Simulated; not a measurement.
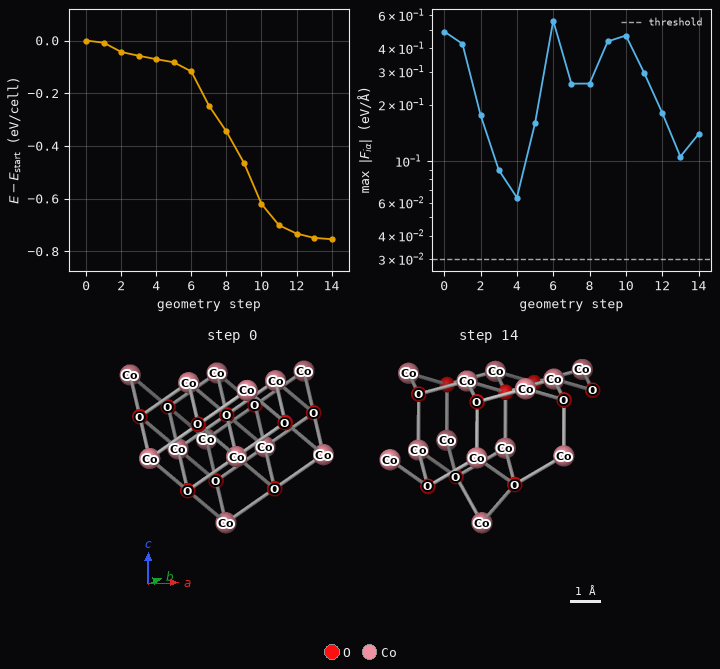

First and last geometry of a constrained relaxation of a slab of composition CoO (cut from the I4/mmm phase), with the history of the run. Style: ball-and-stick. Shown: the atoms within 4.2 Å of the atom that moves most (axes of the 3 × 3 repeat of the cell, outlined in the plane, without the vacuum), slightly off an axis.

Case: clean slab, lower half held. The slab is the (1 0 1) face of CoO. 4 atoms are held fixed.

These are results of DFT PBE, scalar-relativistic, plane waves, PAW, not measurements.

Input
```yaml
crystal:
  lattice:
    - [2.998104617, 0.0, 0.0]
    - [1.4811032101, 2.6067152848, 0.0]
    - [0.0, 0.0, 25.5843314595]
  atoms:
    - { symbol: O, position: [0.6693381358, 0.6693381358, 0.332234595], spin: 0.35 }
    - { symbol: Co, position: [0.3386762717, 0.3386762717, 0.3801675678], spin: 2.73 }
    - { symbol: O, position: [0.0080144075, 0.0080144075, 0.4281005407], spin: 0.35 }
    - { symbol: Co, position: [0.6773525434, 0.6773525434, 0.4760335136], spin: 2.73 }
    - { symbol: O, position: [0.3466906792, 0.3466906792, 0.5239664864], spin: 0.35 }
    - { symbol: Co, position: [0.016028815, 0.016028815, 0.5718994593], spin: 2.73 }
    - { symbol: O, position: [0.6853669509, 0.6853669509, 0.6198324322], spin: 0.35 }
    - { symbol: Co, position: [0.3547050867, 0.3547050867, 0.667765405], spin: 2.73 }
basis:
  ecutwfc: 420
kpoints:
  mp_grid: { grid: [11, 11, 1] }
hamiltonian:
  xc: pbe
scf:
  occupations: { method: gaussian, width: 0.1 }
output:
  forces: true
  eigenvalues: true
  populations: true
  write_density: true
  write_potential: true
  elf: true
  volumetric_format: npy
magnetization:
  spin_polarized: true
relax:
  adjacent_minimum: "off"
  f_tol: 0.03
  max_steps: 70
  constraints: [{ sites: [0, 1, 2, 3] }]
efield:
  axis: 3
  dipole_correction: true
  ramp_width: 0.04
```

Run as
```bash
dft run input.yaml --threads 2 --pin off --max-ram 5120MiB --backend cpu --events-out ev --progress --plain --runs-dir out
```

What do the curves and the structures tell?

The run was cut off at its time limit before the relaxation converged, so the last structure is only a point on the way. The energy falls by 0.754 eV per cell of the calculation in 14 geometry steps. Largest force component left free by the constraints: 0.49 eV/Å at the start, 0.14 eV/Å at the end. The atom that moves furthest is O7 (1.24 Å at 56° to the normal (+c side)). By element the largest moves are O 1.24 Å, Co 1.01 Å. The cell stays as it was. Some distances before and after: Co6–O7 2.133 → 3.564 Å, Co4–O5 2.107 → 2.811 Å, O7–Co8 2.133 → 1.809 Å, O7–Co8 (another image) 2.107 → 1.811 Å. Near contacts open, among them: Co4–O5 (2.11 → 2.81 Å), Co6–O7 (2.13 → 3.56 Å). Among the angles between lasting bonds that change: Co6–O7–Co8 180.0° → 106.1°, Co8–O7–Co8 90.0° → 112.9°, O7–Co8–O7 90.0° → 112.9°.

| step | E − E(0), meV/atom | largest force component, eV/Å |
| --- | --- | --- |
| 0 | 0.00 | 0.4917 |
| 1 | -1.04 | 0.4229 |
| 2 | -5.44 | 0.1760 |
| 3 | -7.23 | 0.0897 |
| 4 | -8.85 | 0.0639 |
| 5 | -10.32 | 0.1596 |
| 6 | -14.69 | 0.5618 |
| 7 | -30.83 | 0.2590 |
| 8 | -43.14 | 0.2593 |
| 9 | -58.00 | 0.4352 |
| 10 | -77.50 | 0.4679 |
| 11 | -87.63 | 0.2967 |
| 12 | -91.56 | 0.1810 |
| 13 | -93.62 | 0.1057 |
| 14 | -94.24 | 0.1393 |
